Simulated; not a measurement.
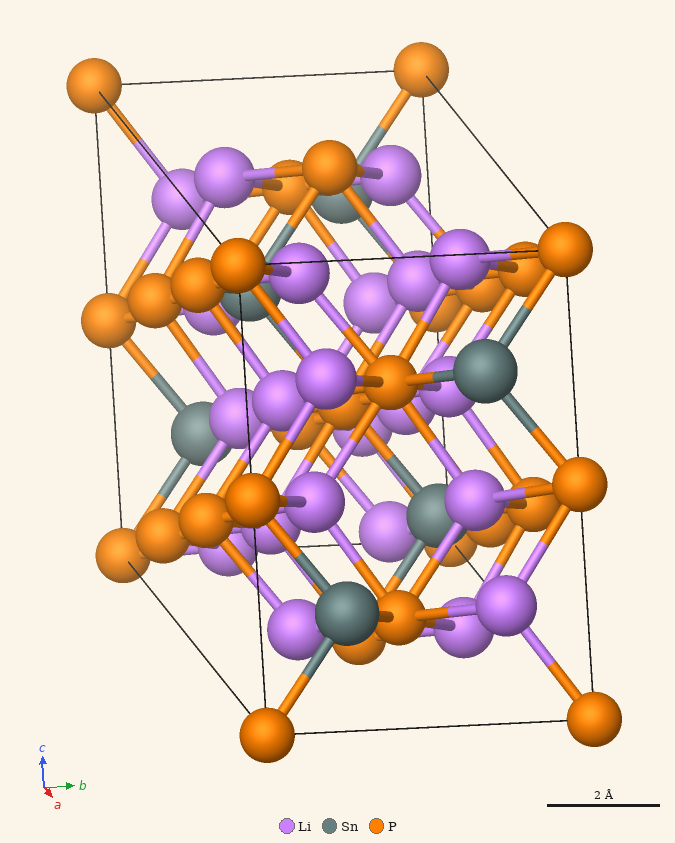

View slightly off an axis, drawn as a ball-and-stick model. The lines enclose the conventional unit cell; boundary atoms appear with their images.

Cell constants: a = 13.375 Å, b = 6.007 Å, c = 8.499 Å, α = 90.00°, β = 108.54°, γ = 90.00°.

Treated as bonds: Li–P up to 3.06 Å, P–Sn up to 3.14 Å (cut-off distances).

The composition is Li₅SnP₃.

What kind of lattice is this?

Answer. Base-centred monoclinic.

Which atoms are bonded to Sn?

Answer. Four P in a distorted tetrahedral arrangement at about 2.5 to 2.7 Å.

Give the coordination environment of Li.

Answer. Four P in a tetrahedral arrangement at about 2.5 to 2.7 Å.

What kind of network do the bonds form?

Answer. With all bonds counted the structure is a three-dimensional framework. Leaving out the bonds to Li, what remains is SnP3 chains along [001].

Origin of the cell: a structure listed in the Materials Project. Earlier steps of the study may have refined or changed the cell and positions. It was run through an electronic-structure code as a DFT input.

Run time: a run of the calculation behind this (18 atoms in its input) took 46 s of wall time on one thread of Intel Xeon 6975P-C (Granite Rapids). The host was shared, so the time is rough. The program was a development build.
